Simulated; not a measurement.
**Mo₅Si₃: one change and its effect**

System: Mo₅Si₃ (P6₃/mcm, 16 atoms in the cell).
Method of the first run: DFT PBE, scalar-relativistic, plane waves, PAW, no spin polarisation.

The structure derives from a Materials Project entry. Text and figures count atoms from 1; the logs count them from 0 in places.

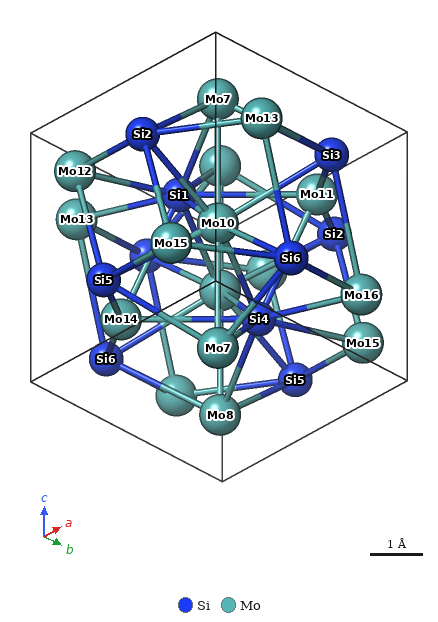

Figure 1. The input geometry (ball-and-stick view of the cell of the calculation, seen at an oblique angle; atoms are numbered from 1 in the order of the input). An atom can appear more than once, as a periodic image.

### Input file, the first run
```yaml
crystal:
  lattice:
    - [7.2979625774, 0.0, 0.0]
    - [-3.6489812887, 6.3202209879, 0.0]
    - [0.0, 0.0, 5.0644753767]
  atoms:
    - { symbol: Si, position: [0.3942018296, 0.3942018296, 0.75] }
    - { symbol: Si, position: [0.6057981704, 0.0, 0.75] }
    - { symbol: Si, position: [0.0, 0.6057981704, 0.75] }
    - { symbol: Si, position: [0.6057981704, 0.6057981704, 0.25] }
    - { symbol: Si, position: [0.3942018296, 0.0, 0.25] }
    - { symbol: Si, position: [0.0, 0.3942018296, 0.25] }
    - { symbol: Mo, position: [0.6666666667, 0.3333333333, 0.0] }
    - { symbol: Mo, position: [0.3333333333, 0.6666666667, 0.0] }
    - { symbol: Mo, position: [0.3333333333, 0.6666666667, 0.5] }
    - { symbol: Mo, position: [0.6666666667, 0.3333333333, 0.5] }
    - { symbol: Mo, position: [0.7600327748, 0.7600327748, 0.75] }
    - { symbol: Mo, position: [0.2399672252, 0.0, 0.75] }
    - { symbol: Mo, position: [0.0, 0.2399672252, 0.75] }
    - { symbol: Mo, position: [0.2399672252, 0.2399672252, 0.25] }
    - { symbol: Mo, position: [0.7600327748, 0.0, 0.25] }
    - { symbol: Mo, position: [0.0, 0.7600327748, 0.25] }
basis:
  ecutwfc: 420
kpoints:
  mp_grid: { grid: [3, 3, 4], shift: [0.0, 0.0, 0.5] }
hamiltonian:
  xc: pbe
scf:
  occupations: { method: fermi_dirac, width: 0.0776 }
output:
  forces: true
  stress: true
  eigenvalues: true
```

Command:
```bash
dft run input.yaml --threads 4 --pin off --max-ram 9216MiB --backend cpu --events-out ev --progress --plain --runs-dir out
```

Hardware: 4 threads of Intel Xeon @ 2.70GHz, 189 GiB of memory available, shared host.

### Output, shortened to warnings, some set-up lines, iterations and results (the first run)
```
Basis set: ecut = 420 eV, 4529 PW (Γ), exchange–correlation on 100×100×72 points (8 copies of the dense FFT grid, shifted against one another)
Symmetry: 24 space group operations
k-points: 6 of 36
Initial density: superposition of atomic densities (neutral atoms: chi_scale 0, normalization atom), corrected by the library's trained network
[...]
SCF iter   1: F=—  HF=-53380.111635 eV  |F-HF|=—  |Δ(HF+E_count)|=         —  Δρ=4.13e-3  dr2=4.35e-2  ethr=1.77e-3  ⟨swp⟩=6.7  Hψ=2160  notcnv=0
SCF iter   2: F=—  HF=-53380.110407 eV  |F-HF|=—  |Δ(HF+E_count)|=   1.23e-3  Δρ=2.29e-3  dr2=1.32e-2  ethr=2.65e-5  ⟨swp⟩=2.0  Hψ=888  notcnv=0
SCF iter   3: F=—  HF=-53380.109487 eV  |F-HF|=—  |Δ(HF+E_count)|=   9.20e-4  Δρ=3.22e-4  dr2=3.09e-4  ethr=8.05e-6  ⟨swp⟩=2.0  Hψ=717  notcnv=0
SCF iter   4: F=—  HF=-53380.109468 eV  |F-HF|=—  |Δ(HF+E_count)|=   1.95e-5  Δρ=1.18e-4  dr2=3.93e-5  ethr=1.89e-7  ⟨swp⟩=2.0  Hψ=827  notcnv=0
SCF iter   5: F=—  HF=-53380.109489 eV  |F-HF|=—  |Δ(HF+E_count)|=   2.12e-5  Δρ=1.99e-5  dr2=2.28e-6  ethr=2.40e-8  ⟨swp⟩=2.2  Hψ=826  notcnv=0
SCF iter   6: F=—  HF=-53380.109488 eV  |F-HF|=—  |Δ(HF+E_count)|=   3.72e-7  Δρ=4.80e-6  dr2=1.38e-7  ethr=1.39e-9  ⟨swp⟩=2.0  Hψ=775  notcnv=0
SCF iter   7: F=-53380.109488 eV  HF=-53380.109488 eV  |F-HF|=3.00e-9  |Δ(HF+E_count)|=   2.09e-8  Δρ=1.16e-6  dr2=4.91e-9  ethr=6.10e-11  ⟨swp⟩=5.7  Hψ=1980  notcnv=0
SCF 1 converged in 7 iterations: F = -53380.109488 eV  dr2 = 4.91e-9
SCF converged after 7 iterations
Free energy (F): -53380.109488 eV
Harris-Foulkes:  -53380.109488 eV  (|F-HF|=3.00e-9)
Internal energy: -53379.830975 eV  (E = F + TS)
E sigma→0 (E₀):  -53379.970232 eV
Entropy (-TS):   -0.278513 eV (-17.407 meV/atom)
Fermi energy:    17.924221 eV
--- Per-component energies (eV) ---
  E_band       = -696.387739
  E_kinetic    = 4679.956362
  E_local      = -9681.755288  (includes V_loc(G=0)·N_el)
  E_nonlocal   = 1580.477384
  E_hartree    = 3383.828465
  E_xc         = -2178.998607
  E_vxc        = -2588.184915  (∫ρ·V_xc dr)
  E_paw        = -35090.098001  (= ΣΔE_a)
  E_vpaw       = -1454.535843  (= ΣTr[D̂ρ^β])
  E_aug_tail   = 0.000410  (compensation charges beyond the density's cutoff)
  E_ewald      = -16073.241699
  E_smearing   = -0.278513  (= −TS)
  E_closure    = 0.000000  (closes the sum)
  Σ components = -53380.109488   (vs F -53380.109488, Δ=0.00e0)
--- Forces (eV/Å), atoms counted from 1 ---
  atom   1  Si     0.01921137     0.03327507     0.00000000
  atom   2  Si    -0.03842275    -0.00000000     0.00000000
  atom   3  Si     0.01921137    -0.03327507     0.00000000
  atom   4  Si    -0.01921137    -0.03327507     0.00000000
  atom   5  Si     0.03842275     0.00000000     0.00000000
  atom   6  Si    -0.01921137     0.03327507     0.00000000
  atom   7  Mo     0.00000000    -0.00000000     0.00000000
  atom   8  Mo     0.00000000     0.00000000     0.00000000
  atom   9  Mo    -0.00000000     0.00000000     0.00000000
  atom  10  Mo     0.00000000    -0.00000000     0.00000000
  atom  11  Mo    -0.00220929    -0.00382661     0.00000000
  atom  12  Mo     0.00441858     0.00000000     0.00000000
  atom  13  Mo    -0.00220929     0.00382661     0.00000000
  atom  14  Mo     0.00220929     0.00382661     0.00000000
  atom  15  Mo    -0.00441858    -0.00000000     0.00000000
  atom  16  Mo     0.00220929    -0.00382661     0.00000000
  max |Σ_I F_I| component: 2.52e-17 eV/Å
--- Stress (GPa, compression-positive) ---
       -0.011175      -0.000000       0.000000
        0.000000      -0.011175       0.000000
        0.000000       0.000000       0.201681
  P = ⅓ Tr σ = 0.0598 GPa (0.598 kbar)
```

The second run used a changed input.

### The two runs side by side

| quantity | the first run | the second run |
| --- | --- | --- |
| outcome | converged | converged |
| free energy per atom (eV) | −3336.2568 | −3336.2519 |
| energy per atom, smearing taken to zero (eV) | −3336.2481 | −3336.2485 |
| gap on the mesh (eV) | 0.00 | 0.00 |
| pressure (GPa) | 0.06 | −0.04 |
| largest force (eV/Å) | 0.038 | 0.039 |
| SCF iterations | 7 | 7 |
| irreducible k-points | 6 | 6 |
| plane waves at Γ | 4529 | 4529 |
| wall time (shared host) | 3 s | 3.1 s |

Which change of the input explains these differences?

The change (lines with − go, lines with + come):
```diff
-  occupations: { method: fermi_dirac, width: 0.0776 }
+  occupations: { method: fermi_dirac, width: 0.05 }
```

The energy of the second run (smearing taken to zero) is 0.35 meV per atom lower, which measures how much it depends on this numerical setting. The free energy holds the term −TS of the smearing, so it falls as the width grows. The number of SCF iterations is the same.

### Output, shortened to warnings, some set-up lines, iterations and results (the second run)
```
Basis set: ecut = 420 eV, 4529 PW (Γ), exchange–correlation on 100×100×72 points (8 copies of the dense FFT grid, shifted against one another)
Symmetry: 24 space group operations
k-points: 6 of 36
Initial density: superposition of atomic densities (neutral atoms: chi_scale 0, normalization atom), corrected by the library's trained network
[...]
SCF iter   1: F=—  HF=-53380.031449 eV  |F-HF|=—  |Δ(HF+E_count)|=         —  Δρ=4.14e-3  dr2=4.27e-2  ethr=1.77e-3  ⟨swp⟩=6.2  Hψ=2142  notcnv=0  defer=3
SCF iter   2: F=—  HF=-53380.030812 eV  |F-HF|=—  |Δ(HF+E_count)|=   6.37e-4  Δρ=2.31e-3  dr2=1.30e-2  ethr=2.60e-5  ⟨swp⟩=2.0  Hψ=888  notcnv=0  defer=7
SCF iter   3: F=—  HF=-53380.029874 eV  |F-HF|=—  |Δ(HF+E_count)|=   9.38e-4  Δρ=3.11e-4  dr2=2.72e-4  ethr=7.92e-6  ⟨swp⟩=2.0  Hψ=717  notcnv=0  defer=7
SCF iter   4: F=—  HF=-53380.029853 eV  |F-HF|=—  |Δ(HF+E_count)|=   2.12e-5  Δρ=1.14e-4  dr2=3.63e-5  ethr=1.66e-7  ⟨swp⟩=2.0  Hψ=821  notcnv=0  defer=7
SCF iter   5: F=—  HF=-53380.029877 eV  |F-HF|=—  |Δ(HF+E_count)|=   2.44e-5  Δρ=1.99e-5  dr2=2.22e-6  ethr=2.21e-8  ⟨swp⟩=2.2  Hψ=813  notcnv=0  defer=7
SCF iter   6: F=—  HF=-53380.029877 eV  |F-HF|=—  |Δ(HF+E_count)|=   3.72e-7  Δρ=4.72e-6  dr2=1.30e-7  ethr=1.35e-9  ⟨swp⟩=2.0  Hψ=753  notcnv=0  defer=7
SCF iter   7: F=-53380.029877 eV  HF=-53380.029877 eV  |F-HF|=2.47e-9  |Δ(HF+E_count)|=   1.97e-8  Δρ=1.11e-6  dr2=4.26e-9  ethr=6.10e-11  ⟨swp⟩=9.2  Hψ=2019  notcnv=0
SCF 1 converged in 7 iterations: F = -53380.029877 eV  dr2 = 4.26e-9
SCF converged after 7 iterations
Free energy (F): -53380.029877 eV
Harris-Foulkes:  -53380.029877 eV  (|F-HF|=2.47e-9)
Internal energy: -53379.921695 eV  (E = F + TS)
E sigma→0 (E₀):  -53379.975786 eV
Entropy (-TS):   -0.108182 eV (-6.761 meV/atom)
Fermi energy:    17.931423 eV
--- Per-component energies (eV) ---
  E_band       = -696.609795
  E_kinetic    = 4679.794659
  E_local      = -9681.496833  (includes V_loc(G=0)·N_el)
  E_nonlocal   = 1580.390795
  E_hartree    = 3383.688691
  E_xc         = -2178.996364
  E_vxc        = -2588.182342  (∫ρ·V_xc dr)
  E_paw        = -35090.061354  (= ΣΔE_a)
  E_vpaw       = -1454.491396  (= ΣTr[D̂ρ^β])
  E_aug_tail   = 0.000410  (compensation charges beyond the density's cutoff)
  E_ewald      = -16073.241699
  E_smearing   = -0.108182  (= −TS)
  E_closure    = -0.000000  (closes the sum)
  Σ components = -53380.029877   (vs F -53380.029877, Δ=0.00e0)
--- Forces (eV/Å), atoms counted from 1 ---
  atom   1  Si     0.01930762     0.03344178     0.00000000
  atom   2  Si    -0.03861524    -0.00000000     0.00000000
  atom   3  Si     0.01930762    -0.03344178     0.00000000
  atom   4  Si    -0.01930762    -0.03344178     0.00000000
  atom   5  Si     0.03861524     0.00000000     0.00000000
  atom   6  Si    -0.01930762     0.03344178     0.00000000
  atom   7  Mo    -0.00000000    -0.00000000     0.00000000
  atom   8  Mo    -0.00000000     0.00000000     0.00000000
  atom   9  Mo     0.00000000     0.00000000     0.00000000
  atom  10  Mo     0.00000000    -0.00000000     0.00000000
  atom  11  Mo    -0.00657784    -0.01139315     0.00000000
  atom  12  Mo     0.01315568     0.00000000     0.00000000
  atom  13  Mo    -0.00657784     0.01139315     0.00000000
  atom  14  Mo     0.00657784     0.01139315     0.00000000
  atom  15  Mo    -0.01315568    -0.00000000     0.00000000
  atom  16  Mo     0.00657784    -0.01139315     0.00000000
  max |Σ_I F_I| component: 5.20e-17 eV/Å
--- Stress (GPa, compression-positive) ---
       -0.051934       0.000000       0.000000
       -0.000000      -0.051934       0.000000
        0.000000       0.000000      -0.001560
  P = ⅓ Tr σ = -0.0351 GPa (-0.351 kbar)
```
